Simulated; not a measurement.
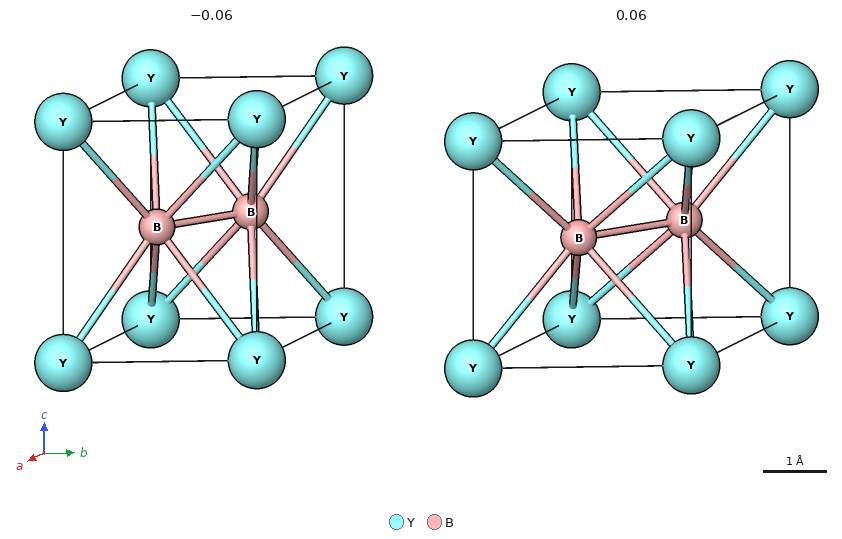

Solid YB$_{2}$ (set up in P6/mmm), under biaxial strain in the a–b plane (c relaxed, atoms fixed by symmetry), with energies (extrapolated to zero smearing) counted from the relaxed crystal, which is the row at zero. The picture shows the first and the last member. The picture is a ball-and-stick view of the cell of the calculation, seen slightly off an axis.

Computed with an electronic-structure code: DFT PBEsol, scalar-relativistic, plane waves, PAW. Set-up: plane-wave cutoff 420 eV; k-point mesh 15 × 15 × 12; occupations gaussian; smearing width 0.1 eV; no spin polarisation; force threshold 0.008 eV/Å.

| strain | energy (meV/atom) | a (Å) | c (Å) |
| --- | --- | --- | --- |
| −0.06 | 111.70 | 3.076 | 3.955 |
| −0.04 | 48.02 | 3.142 | 3.908 |
| −0.02 | 11.61 | 3.207 | 3.867 |
| 0.0 | 0.00 | 3.273 | 3.826 |
| 0.02 | ? | ? | ? |
| 0.04 | 43.09 | 3.403 | 3.757 |
| 0.06 | 94.27 | 3.469 | 3.726 |

Estimate the missing row from the others, and compare with the calculation.

A parabola through three neighbouring rows (0.0, 0.04, 0.06) gives, with Lagrange weights, (0.3333)(0.00) + (1.0000)(43.09) + (−0.3333)(94.27) = 11.67 meV/atom. The calculation gives 10.98 meV/atom (a = 3.338 Å, c = 3.789 Å). The estimate is 0.69 meV/atom too high. From the first member to the last: Y–Y 3.076 → 3.469 Å, B–B 1.776 → 2.003 Å, B–Y 2.658 → 2.735 Å.

The whole series:

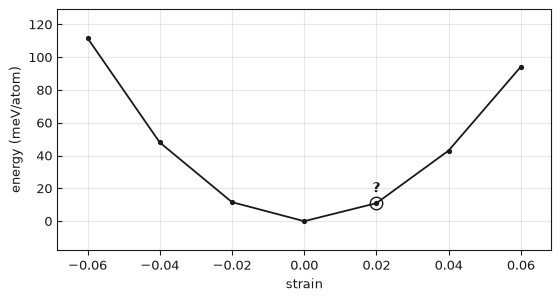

Wall time of the runs with 3 atoms in the input, where recorded: PBEsol single point, 6.5 s; PBEsol cell relaxation (6 runs), 23 to 31 s each. They ran on one thread (processor not recorded). Launch command: `dft run input.yaml --threads 1 --pin off --max-ram 1331MiB --backend cpu --events-out ev --progress --plain --runs-dir out`. Each time covers all that its run computed. The program was a development build.
